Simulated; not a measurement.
The coordinates of a crystal:

```
Si
1.0
     5.17402    0.00000    0.00000
     0.00000    4.73700    0.00000
    -1.25676    0.00000    2.21880
Si
4
Direct
  0.27221 0.50000 0.07921
  0.22779 0.00000 0.92079
  0.77221 0.00000 0.07921
  0.72779 0.50000 0.92079
```

What would you see if this were drawn?

Answer. The element is silicon. It belongs to space group C2/m (No. 12) and has a base-centred monoclinic lattice. The cell holds four atoms. The numbers of neighbours within bonding distance are Si 7.

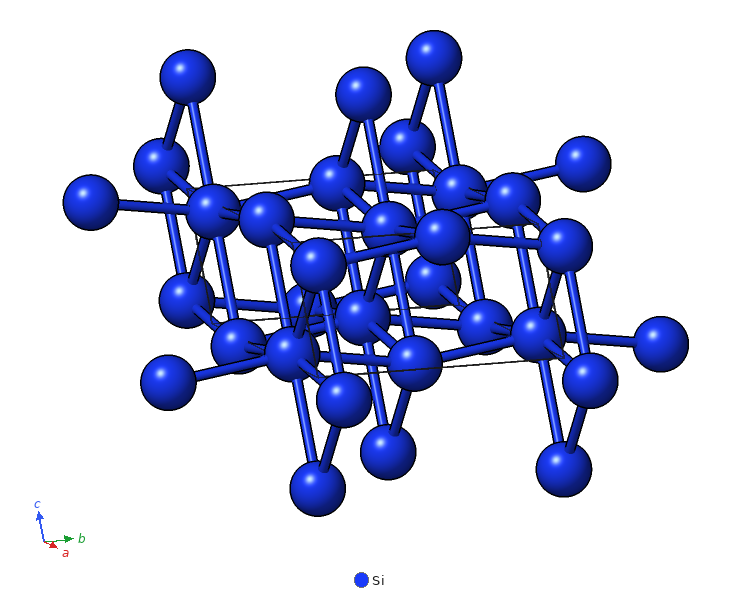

Drawn in the ball-and-stick manner and seen slightly off an axis. One conventional unit cell is framed, with atoms on its boundary repeated. Outside the box, the atoms bonded to those within are drawn. Colours: silicon blue.

The initial geometry was a structure as deposited in the Crystallography Open Database. The cell was then strained or its atoms displaced on purpose. An electronic-structure calculation with the program was run on it.

At this level of theory the cell isn't at rest (compressed, at 19 GPa and force components up to 1.4 eV/Å), so its distances can differ from those at equilibrium, the more so the softer the solid.

The run behind this (2 atoms in its input) took 50 s (wall time) on one thread (processor not recorded). The program was a development build.
